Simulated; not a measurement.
# GeS2: from the listed structure to its properties, part 3 of 3

This session takes GeS2 and sets out to find the equilibrium cell, see whether it has a gap, which orbitals make up the states near it and how charge is shared and locate the band edges and the effective masses.

DFT PBEsol+D3(BJ), scalar-relativistic, plane waves, PAW. The steps go on from the part before.

## (4) Second relaxation

Contents of input.yaml:

```yaml
crystal:
  lattice:
    - [3.449648069, 0.0, 0.0]
    - [0.0, 3.449648069, 0.0]
    - [0.0, 0.0, 10.3320022411]
  atoms:
    - { symbol: Ge, position: [0.0, 0.0, 0.5] }
    - { symbol: Ge, position: [0.5, 0.5, 0.0] }
    - { symbol: S, position: [0.0, 0.5, 0.8625303505] }
    - { symbol: S, position: [0.0, 0.5, 0.3625303505] }
    - { symbol: S, position: [0.5, 0.0, 0.6374696495] }
    - { symbol: S, position: [0.5, 0.0, 0.1374696495] }
basis:
  ecutwfc: 420
kpoints:
  mp_grid: { grid: [8, 8, 4] }
hamiltonian:
  xc: pbesol
  dispersion: d3bj
scf:
  occupations: { method: gaussian, width: 0.02 }
output:
  forces: true
  stress: true
  eigenvalues: true
relax:
  adjacent_minimum: "off"
  f_tol: 0.005
  max_steps: 80
  cell: { stress_tol: 0.05 }
```

Started as:

```bash
dft run input.yaml --threads 1 --pin off --max-ram 2560MiB --backend cpu --events-out ev --progress --plain --runs-dir out
```

The log of the run (excerpt; [...] marks lines left out):

```text
Warning: RAYON_NUM_THREADS=1 ignored (pool sized by the plan → 1); use --threads N
[...]
Pseudopotentials: kind: paw
Pseudopotential: Ge, paw, valence charge 14, recommended cutoff 420 eV (normal), Ge.paw
Pseudopotential: S, paw, valence charge 6, recommended cutoff 420 eV (normal), S.paw
Functional definition: PBEsol
[...]
Crystal: 6 atoms, lattice volume = 122.952 Å³
[...]
  cell:  # Å, volume = 122.9516 Å³
    - [3.449648069, 0.0, 0.0]
    - [0.0, 3.449648069, 0.0]
    - [0.0, 0.0, 10.3320022411]
  atoms:
    - { symbol: Ge, position: [0.0, 0.0, 0.5] }
    - { symbol: Ge, position: [0.5, 0.5, 0.0] }
    - { symbol: S, position: [0.0, 0.5, 0.8625303505] }
    - { symbol: S, position: [0.0, 0.5, 0.3625303505] }
    - { symbol: S, position: [0.5, 0.0, 0.6374696495] }
    - { symbol: S, position: [0.5, 0.0, 0.1374696495] }
```

Run time: 23 s. Hardware: 1 thread of Arm Neoverse V1, shared host; peak memory 0.44 GiB.

Step by step:

| step | E - E(step 1) (eV/cell) | largest force component (eV/Å) | pressure (GPa) | volume (Å³) |
| --- | --- | --- | --- | --- |
| 1 | 0.0000 | 0.0010 | 0.02 | 122.95 |
| 2 | 0.0000 | 0.0010 | 0.02 | 122.95 |

Step 1 is the start. Step 2 repeats the geometry before it on a plane-wave basis chosen anew for that cell, so its energy need not be comparable with the rows above.

|  | before | after | change |
| --- | --- | --- | --- |
| a (Å) | 3.450 | 3.450 | 0.0 % |
| b (Å) | 3.450 | 3.450 | 0.0 % |
| c (Å) | 10.332 | 10.332 | 0.0 % |
| volume (Å³/atom) | 20.49 | 20.49 | 0.0 % |
| shortest distance (Å) | 2.234 | 2.234 | 0.0 % |
| space group (0.01 Å) | P4_2/nmc | P4_2/nmc | same |

Forces and stress were held to the start's 16 operations: a distortion of lower symmetry was not tested.

## (5) Bands, states and charges

input.yaml: that of step 4 with these lines changed.

```diff
@@ -16,2 +16,8 @@
   mp_grid: { grid: [8, 8, 4] }
+  band_path:
+    path:
+      - [[0.0, 0.0, 0.0], [0.0, 0.5, 0.0], [0.5, 0.5, 0.0], [0.0, 0.0, 0.0], [0.0, 0.0, 0.5], [0.0, 0.5, 0.5], [0.5, 0.5, 0.5], [0.0, 0.0, 0.5]]
+      - [[0.0, 0.5, 0.0], [0.0, 0.5, 0.5]]
+      - [[0.5, 0.5, 0.0], [0.5, 0.5, 0.5]]
+    npoints: 14
 hamiltonian:
@@ -21,2 +27,3 @@
   occupations: { method: gaussian, width: 0.02 }
+  n_extra_bands: 15
 output:
@@ -25,6 +32,4 @@
   eigenvalues: true
-relax:
-  adjacent_minimum: "off"
-  f_tol: 0.005
-  max_steps: 80
-  cell: { stress_tol: 0.05 }
+  populations: true
+  dos: { projected: true, de: 0.02, nscf_kmesh: { grid: [12, 12, 6] } }
+  bader: true
```

Started as:

```bash
dft run input.yaml --threads 1 --pin off --max-ram 2560MiB --backend cpu --events-out ev --progress --plain --runs-dir out
```

The log of the run:

```text
Warning: RAYON_NUM_THREADS=1 ignored (pool sized by the plan → 1); use --threads N
scf.n_extra_bands = 15 over 26 filled bands (N_el = 52.0): the run solves 41 bands
Engine: dft, aarch64-unknown-linux-gnu
Pseudopotentials: kind: paw
Pseudopotential: Ge, paw, valence charge 14, recommended cutoff 420 eV (normal), Ge.paw
Pseudopotential: S, paw, valence charge 6, recommended cutoff 420 eV (normal), S.paw
Functional definition: PBEsol
  exchange = pbesol_x
  correlation = pbesol_c
Crystal: 6 atoms, lattice volume = 122.952 Å³
Basis set: ecut = 420 eV, 2407 PW (Γ), exchange–correlation on 48×48×144 points (8 copies of the dense FFT grid, shifted against one another)
Bands: 41, of which v1, the nominal top of the filled ones, is band 26 counted from 1 (25 counted from 0)
Symmetry: 16 space group operations
Space group: P42/nmc (ITA 137), of the structure as read, at distance tolerance 5.0e-5 Å
k-points: 45 of 256
Non-local potential: Ge, projectors of the file, l = 0: 2, l = 1: 2, l = 2: 3, l = 3: 1
Non-local potential: S, projectors of the file, l = 0: 2, l = 1: 2, l = 2: 2
PAW form: soft (Blöchl's): semilocal exchange-correlation on the pseudo side does not see the compensation charge
PAW frozen core: Ge, regenerated for the run's functional, and the local potential with it (the file was generated under x = pbe(κ = 0.804, μ = 0.2195149727645171), c = pbe(β = 0.06672455060314922))
PAW frozen core: S, regenerated for the run's functional, and the local potential with it (the file was generated under x = pbe(κ = 0.804, μ = 0.2195149727645171), c = pbe(β = 0.06672455060314922))
PAW one-centre angular grid: Ge, 590 points (default); XC on 64 Gauss nodes
PAW one-centre angular grid: S, 110 points (default); XC on 64 Gauss nodes
Initial density: superposition of atomic densities (neutral atoms: chi_scale 0, normalization atom), corrected by the library's trained network
Initial wavefunctions: pseudopotential atomic-orbital guess
Functional: x = pbesol(κ = 0.804, μ = 0.12345679012345678), c = pbesol(β = 0.046)
SCF iter   1: F=—  HF=-12049.836975 eV  |F-HF|=—  |Δ(HF+E_count)|=         —  Δρ=4.27e-3  dr2=3.29e-2  ethr=1.77e-3  ⟨swp⟩=6.0  Hψ=8471  notcnv=0  defer=88
preconditioner: auto → Resta (q_TF=auto, 2.364 Å⁻¹)  ε∞=3.4  [insulator: Δε(μ)=1.017 eV  Ē_g=12.348 eV  σ=0.020 eV  W_gap=1.00  n_scr=26 (ndim 8)  ℏωp=18.9 eV  f_vac=0.001  D(μ)=0.00/eV (n_scr^D=0)  ε∞_Penn≈3.4]
SCF iter   2: F=—  HF=-12049.828533 eV  |F-HF|=—  |Δ(HF+E_count)|=   8.44e-3  Δρ=2.37e-3  dr2=9.94e-3  ethr=6.32e-5  ⟨swp⟩=2.0  Hψ=2482  notcnv=0  defer=372
SCF iter   3: F=—  HF=-12049.826476 eV  |F-HF|=—  |Δ(HF+E_count)|=   2.06e-3  Δρ=4.83e-4  dr2=1.88e-4  ethr=1.91e-5  ⟨swp⟩=2.7  Hψ=2736  notcnv=0  defer=383
SCF iter   4: F=—  HF=-12049.826439 eV  |F-HF|=—  |Δ(HF+E_count)|=   3.79e-5  Δρ=1.37e-4  dr2=2.43e-5  ethr=3.62e-7  ⟨swp⟩=2.0  Hψ=2632  notcnv=0  defer=383
SCF iter   5: F=—  HF=-12049.826698 eV  |F-HF|=—  |Δ(HF+E_count)|=   2.60e-4  Δρ=6.10e-5  dr2=4.93e-6  ethr=4.68e-8  ⟨swp⟩=2.0  Hψ=2544  notcnv=0  defer=383
SCF iter   6: F=—  HF=-12049.826700 eV  |F-HF|=—  |Δ(HF+E_count)|=   2.10e-6  Δρ=2.24e-5  dr2=4.57e-7  ethr=9.48e-9  ⟨swp⟩=2.0  Hψ=1954  notcnv=0  defer=383
SCF iter   7: F=-12049.826700 eV  HF=-12049.826701 eV  |F-HF|=2.06e-8  |Δ(HF+E_count)|=   4.95e-8  Δρ=7.28e-6  dr2=3.97e-8  ethr=1.92e-10  ⟨swp⟩=10.7  Hψ=9289  notcnv=0
SCF 1 converged in 7 iterations: F = -12049.826700 eV  dr2 = 3.97e-8
NSCF: frozen V_eff on 129 k-points
NSCF: frozen V_eff on 112 k-points
SCF converged after 7 iterations
Free energy (F): -12049.826700 eV
Harris-Foulkes:  -12049.826701 eV  (|F-HF|=2.06e-8)
Internal energy: -12049.826700 eV  (E = F + TS)
E sigma→0 (E₀):  -12049.826700 eV
Fermi energy:    7.122105 eV
--- Per-component energies (eV) ---
  E_band       = -354.096734
  E_kinetic    = 648.764100
  E_local      = -6068.914290  (includes V_loc(G=0)·N_el)
  E_nonlocal   = 960.826199
  E_hartree    = 2618.005263
  E_xc         = -533.068433
  E_vxc        = -477.284399  (∫ρ·V_xc dr)
  E_paw        = -6299.213490  (= ΣΔE_a)
  E_vpaw       = -653.511946  (= ΣTr[D̂ρ^β])
  E_aug_tail   = 0.000611  (compensation charges beyond the density's cutoff)
  E_ewald      = -3376.781732
  E_disp       = -1.528599  (pairwise vdW)
  E_core_change = 2.083670  (= ΣΔE_core)
  E_smearing   = -0.000000  (= −TS)
  E_closure    = 0.000000  (closes the sum)
  Σ components = -12049.826700   (vs F -12049.826700, Δ=0.00e0)
--- Forces (eV/Å), atoms counted from 1 ---
  atom   1  Ge     0.00000000     0.00000000    -0.00000000
  atom   2  Ge     0.00000000     0.00000000     0.00000000
  atom   3  S      0.00000000     0.00000000    -0.00101011
  atom   4  S      0.00000000     0.00000000    -0.00101011
  atom   5  S      0.00000000     0.00000000     0.00101011
  atom   6  S      0.00000000     0.00000000     0.00101011
  max |Σ_I F_I| component: 0.00e0 eV/Å
--- Stress (GPa, compression-positive) ---
        0.012508       0.000000       0.000000
        0.000000       0.012508       0.000000
        0.000000       0.000000       0.025233
  P = ⅓ Tr σ = 0.0167 GPa (0.167 kbar)
--- Band table (eV; the first three rows and the last of 45) ---
  k-point 0: bands = ["-18.5643", "-18.5643", "-18.5454", "-18.5454", "-18.5454", "-18.5454", "-18.5236", "-18.5234", "-18.4791", "-18.4790", "-8.6199", "-8.2335", "-6.7508", "-5.9144", "-0.5332", "1.1662", "3.2038", "3.2038", "3.2473", "3.5727", "3.5727", "5.6344", "5.6344", "5.6598", "6.4779", "6.4779", "7.6508", "8.2021", "8.7821", "8.8256", "11.7702", "11.7702", "12.3303", "12.7798", "12.9656", "13.0352", "13.0352", "13.3244", "14.6978", "17.0094", "17.8902"]
  k-point 1: bands = ["-18.5643", "-18.5643", "-18.5454", "-18.5454", "-18.5454", "-18.5454", "-18.5236", "-18.5234", "-18.4791", "-18.4790", "-8.5762", "-8.3089", "-6.6173", "-6.0333", "-0.3362", "0.8105", "3.2229", "3.2229", "3.5417", "3.5417", "3.6568", "5.2611", "5.7045", "5.7045", "6.4066", "6.4066", "7.9048", "8.3096", "8.6292", "8.7687", "11.9013", "11.9013", "12.2883", "12.7852", "12.8780", "12.8780", "13.0520", "13.5038", "14.6627", "16.2542", "18.1655"]
  k-point 2: bands = ["-18.5643", "-18.5643", "-18.5454", "-18.5454", "-18.5454", "-18.5454", "-18.5235", "-18.5235", "-18.4791", "-18.4791", "-8.4570", "-8.4570", "-6.3192", "-6.3192", "0.1769", "0.1769", "3.2460", "3.2460", "3.5072", "3.5072", "4.4620", "4.4620", "5.7910", "5.7910", "6.3187", "6.3187", "8.2992", "8.2992", "8.5679", "8.5679", "12.0914", "12.0914", "12.4365", "12.4365", "12.6631", "12.6631", "13.4892", "13.4892", "15.1317", "15.1317", "18.8601"]
  k-point 44: bands = ["-18.5661", "-18.5661", "-18.5661", "-18.5661", "-18.5093", "-18.5093", "-18.5055", "-18.5055", "-18.4962", "-18.4962", "-5.6169", "-5.6169", "-5.6169", "-5.6169", "-2.9981", "-2.9981", "1.0309", "1.0309", "3.0347", "3.0347", "3.0347", "3.0347", "3.4524", "3.4524", "4.3581", "4.3581", "8.5770", "8.5770", "9.5444", "9.5444", "9.5444", "9.5444", "12.1580", "12.1580", "15.6715", "15.6715", "16.7581", "16.7581", "16.7581", "16.7581", "17.4610"]
--- Löwdin populations: 6 sites ---
  site symbol       q [e]
     0     Ge     13.4620
     1     Ge     13.4620
     2      S      6.1879
     3      S      6.1879
     4      S      6.1879
     5      S      6.1879
  spilling = 0.006239 (of n_electrons = 52.000000)
--- Bader charges: 6 sites ---
  site symbol  charge [e]  shift [e]
     0     Ge      1.2673     0.0041
     1     Ge      1.2673     0.0041
     2      S     -0.6337     0.0021
     3      S     -0.6337     0.0021
     4      S     -0.6337     0.0021
     5      S     -0.6337     0.0021
  estimated error of the sums over rays = 3.0e-4 e
```

Run time: 1.7 min. Hardware: 1 thread of Arm Neoverse V1, shared host; peak memory 0.59 GiB.

Per atom:

| atom | Löwdin electrons | Bader charge (e) | Bader volume (Å³) |
| --- | --- | --- | --- |
| Ge1 | 13.46 | +1.27 | 13.2 |
| Ge2 | 13.46 | +1.27 | 13.2 |
| S3 | 6.19 | -0.63 | 24.2 |
| S4 | 6.19 | -0.63 | 24.2 |
| S5 | 6.19 | -0.63 | 24.2 |
| S6 | 6.19 | -0.63 | 24.2 |

The Löwdin counts miss 0.32 of the 52 electrons, which the atomic orbitals do not span, so they are no charges.

bands.tsv at the labelled points (eV, zero at the valence-band top; the bands nearest the gap):

```tsv
point	band 23	band 24	band 25	band 26	band 27	band 28	band 29	band 30
Γ	-0.96	-0.94	-0.12	-0.12	1.06	1.61	2.19	2.23
X	-1.55	-1.55	-0.11	-0.11	1.61	1.61	4.34	4.34
M	-3.28	-3.28	-2.03	-2.03	1.70	1.70	2.05	2.05
Γ	-0.96	-0.94	-0.12	-0.12	1.06	1.61	2.19	2.23
Z	-0.80	-0.80	-0.28	-0.28	1.70	1.70	1.97	1.97
R	-2.26	-2.26	-0.11	-0.11	1.93	1.93	4.25	4.25
A	-3.14	-3.14	-2.24	-2.24	1.98	1.98	2.95	2.95
Z	-0.80	-0.80	-0.28	-0.28	1.70	1.70	1.97	1.97
X	-1.55	-1.55	-0.11	-0.11	1.61	1.61	4.34	4.34
R	-2.26	-2.26	-0.11	-0.11	1.93	1.93	4.25	4.25
M	-3.28	-3.28	-2.03	-2.03	1.70	1.70	2.05	2.05
A	-3.14	-3.14	-2.24	-2.24	1.98	1.98	2.95	2.95
```

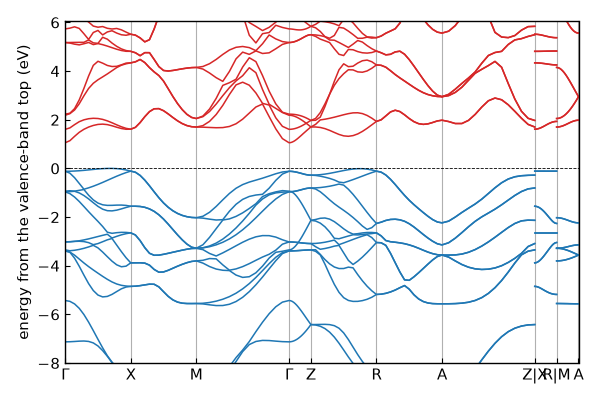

Bands along the path; filled bands blue, empty bands red. Deeper bands lie below the window drawn.

Counts of states by energy window (eV from the valence-band top), total and by projection:

```csv
from,to,total,Ge 4s,Ge 4p,S 3s,S 3p
-8,-7,1.30,0.41,0.09,0.30,0.49
-7,-6,0.56,0.15,0.02,0.17,0.22
-6,-5,2.11,0.04,0.63,0.09,1.33
-5,-4,3.19,0.03,0.80,0.21,2.11
-4,-3,4.69,0.04,0.93,0.22,3.44
-3,-2,3.53,0.02,0.38,0.12,2.95
-2,-1,3.70,0.02,0.13,0.09,3.41
-1,0,2.83,0.00,0.04,0.02,2.73
0,1,0.00,0.00,0.00,0.00,0.00
1,2,1.31,0.37,0.15,0.09,0.59
2,3,3.06,0.75,0.49,0.17,1.37
3,4,2.66,0.14,1.12,0.15,0.84
4,5,4.13,0.06,2.00,0.18,1.22
5,6,3.30,0.03,1.55,0.16,0.89
6,7,2.43,0.02,0.48,0.06,0.28
```

A further 30 or so states lie below the table's range.

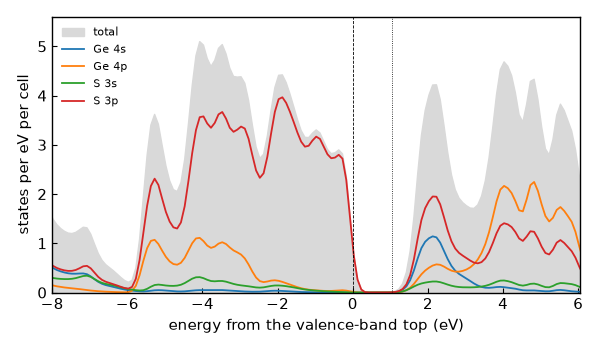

Total and projected density of states, smoothed over about 0.40 eV. The dotted line marks the lowest empty level found on the path.

## (6) Seeking the band edges over the whole zone

Contents of input.yaml:

```yaml
crystal:
  lattice:
    - [3.449648069, 0.0, 0.0]
    - [0.0, 3.449648069, 0.0]
    - [0.0, 0.0, 10.3320022411]
  atoms:
    - { symbol: Ge, position: [0.0, 0.0, 0.5] }
    - { symbol: Ge, position: [0.5, 0.5, 0.0] }
    - { symbol: S, position: [0.0, 0.5, 0.8625303505] }
    - { symbol: S, position: [0.0, 0.5, 0.3625303505] }
    - { symbol: S, position: [0.5, 0.0, 0.6374696495] }
    - { symbol: S, position: [0.5, 0.0, 0.1374696495] }
basis:
  ecutwfc: 420
kpoints:
  mp_grid: { grid: [8, 8, 4] }
  band_path: { path: [VBM, CBM], npoints: 2 }
hamiltonian:
  xc: pbesol
  dispersion: d3bj
scf:
  occupations: { method: gaussian, width: 0.02 }
output:
  forces: false
  stress: false
  eigenvalues: true
checkpoint:
  read: start.run
  write: ck
  compress: false
  write_wavefunctions: false
  write_every: 100000
```

Started as:

```bash
dft run input.yaml --threads 1 --pin off --max-ram 2560MiB --backend cpu --events-out ev --progress --plain --runs-dir out
```

The log of the run (excerpt; [...] marks lines left out):

```text
[...]
SCF converged after 6 iterations
Free energy (F): -12049.826859 eV
[...]
E sigma→0 (E₀):  -12049.826859 eV
Fermi energy:    7.122083 eV
[...]
--- Band table (eV; the first three rows and the last of 45) ---
[...]
```

Run time: 28 s. Hardware: 1 thread of Arm Neoverse V1, shared host; peak memory 0.41 GiB.

start.run is the saved state of the run that this one goes on from.

## (7) Levels beside the edges

input.yaml: that of step 6 with these lines changed.

```diff
@@ -16,3 +16,2 @@
   mp_grid: { grid: [8, 8, 4] }
-  band_path: { path: [VBM, CBM], npoints: 2 }
 hamiltonian:
@@ -26,2 +25,35 @@
   eigenvalues: true
+  eigenstates:
+    kpoints:
+      - [0.0, 0.34375, 0.0]
+      - [0.010980571, 0.34375, 0.0]
+      - [-0.010980571, 0.34375, 0.0]
+      - [0.0, 0.354730571, 0.0]
+      - [0.0, 0.332769429, 0.0]
+      - [0.0, 0.34375, 0.032887785]
+      - [0.0, 0.34375, -0.032887785]
+      - [0.007764436, 0.351514436, 0.0]
+      - [-0.007764436, 0.335985564, 0.0]
+      - [0.007764436, 0.34375, 0.023255175]
+      - [-0.007764436, 0.34375, -0.023255175]
+      - [0.0, 0.351514436, 0.023255175]
+      - [0.0, 0.335985564, -0.023255175]
+      - [0.006339636, 0.350089636, 0.018987771]
+      - [-0.006339636, 0.337410364, -0.018987771]
+      - [0.0, 0.0, 0.0]
+      - [0.010980571, 0.0, 0.0]
+      - [-0.010980571, 0.0, 0.0]
+      - [0.0, 0.010980571, 0.0]
+      - [0.0, -0.010980571, 0.0]
+      - [0.0, 0.0, 0.032887785]
+      - [0.0, 0.0, -0.032887785]
+      - [0.007764436, 0.007764436, 0.0]
+      - [-0.007764436, -0.007764436, 0.0]
+      - [0.007764436, 0.0, 0.023255175]
+      - [-0.007764436, 0.0, -0.023255175]
+      - [0.0, 0.007764436, 0.023255175]
+      - [0.0, -0.007764436, -0.023255175]
+      - [0.006339636, 0.006339636, 0.018987771]
+      - [-0.006339636, -0.006339636, -0.018987771]
+    e_range: [-2.553931, 2.553931]
 checkpoint:
```

Started as:

```bash
dft run input.yaml --threads 1 --pin off --max-ram 2560MiB --backend cpu --events-out ev --progress --plain --runs-dir out
```

The log of the run (excerpt; [...] marks lines left out):

```text
Warning: checkpoint.read: basis.xc_grid differs: saved 2, current 1 (points along each axis for each point of the dense box; where the key is left out runs that use forces, runs that use the stress, dielectric runs by a finite field, finite-displacement phonons, runs of [...]
Warning: RAYON_NUM_THREADS=1 ignored (pool sized by the plan → 1); use --threads N
[...]
Pseudopotentials: kind: paw
Pseudopotential: Ge, paw, valence charge 14, recommended cutoff 420 eV (normal), Ge.paw
Pseudopotential: S, paw, valence charge 6, recommended cutoff 420 eV (normal), S.paw
Functional definition: PBEsol
[...]
Symmetry: 16 space group operations
Space group: P42/nmc (ITA 137), of the structure as read, at distance tolerance 5.0e-5 Å
k-points: 45 of 256
[...]
SCF iter   1: F=—  HF=-12049.826858 eV  |F-HF|=—  |Δ(HF+E_count)|=         —  Δρ=7.56e-6  dr2=4.15e-8  ethr=1.31e-7  ⟨swp⟩=3.6  Hψ=10560  notcnv=0
[...]
SCF iter   6: F=-12049.826859 eV  HF=-12049.826859 eV  |F-HF|=7.28e-12  |Δ(HF+E_count)|=  7.28e-12  Δρ=7.92e-9  dr2=8.04e-14  ethr=1.00e-12  ⟨swp⟩=1.2  Hψ=3144  notcnv=0
[...]
NSCF: frozen V_eff on 30 k-points
SCF converged after 6 iterations
Free energy (F): -12049.826859 eV
[...]
E sigma→0 (E₀):  -12049.826859 eV
Fermi energy:    7.122083 eV
[...]
--- Band table (eV; the first three rows and the last of 45) ---
[...]
```

Wall time 14 s (1 thread of Arm Neoverse V1, shared host); peak memory 0.41 GiB.

The search puts the valence top at k = (0.000, 0.344, 0.000) and the conduction bottom at (0.000, 0.000, 0.000), 1.05 eV apart.

Effective masses from the curvature, by central differences over 0.02 1/Å, in electron masses along Cartesian directions (n/a: flat, of the wrong sign, or not an extremum):

| carrier | band | x | y | z | [110] | [101] | [011] | [111] |
| --- | --- | --- | --- | --- | --- | --- | --- | --- |
| hole | 26 | 0.46 | 3.42 | 9.29 | 0.81 | 0.87 | 4.98 | 1.16 |
| electron | 27 | 0.18 | 0.18 | 0.27 | 0.17 | 0.21 | 0.21 | 0.20 |

## (8) Summary of results

The summary covers parts 1 to 3. Changes of volume or cell count from the first structure of part 1.

| quantity | value |
| --- | --- |
| relaxed cell | a = 3.450 Å, b = 3.450 Å, c = 10.332 Å, α = 90.00°, β = 90.00°, γ = 90.00° |
| space group (0.01 Å) | P4_2/nmc (No. 137) |
| volume | 20.49 Å³/atom |
| gap | 1.06 eV, indirect on the path |
| Bader charges | Ge +1.27, S -0.63 e |
| gap over the zone | 1.05 eV, indirect |
| valence top, conduction bottom (fractional k) | (0.000, 0.344, 0.000), (0.000, 0.000, 0.000) |
| hole masses | 0.46 to 9.29 m0 along the directions sampled |
| electron masses | 0.17 to 0.27 m0 along the directions sampled |

Relaxation lowered the volume by 11.2 %. The shape changed too: the edges of the input's cell moved by -1.1, -1.1, -9.2 %. The gap is 1.06 eV, with the valence top between Γ and X and the conduction bottom at Γ on the path. Of the projected weight, the top eV of the valence band is S 3p (98 %), and the lowest eV of the conduction band S 3p (49 %) and Ge 4s (31 %). Bader charges reach 1.3 e, yet ELF peaks on the S–Ge line (0.84): the bond is polar, with a covalent part. Electron masses come out at 0.17 to 0.27 and hole masses at 0.46 to 9.29 m0. These cover the sampled directions only.
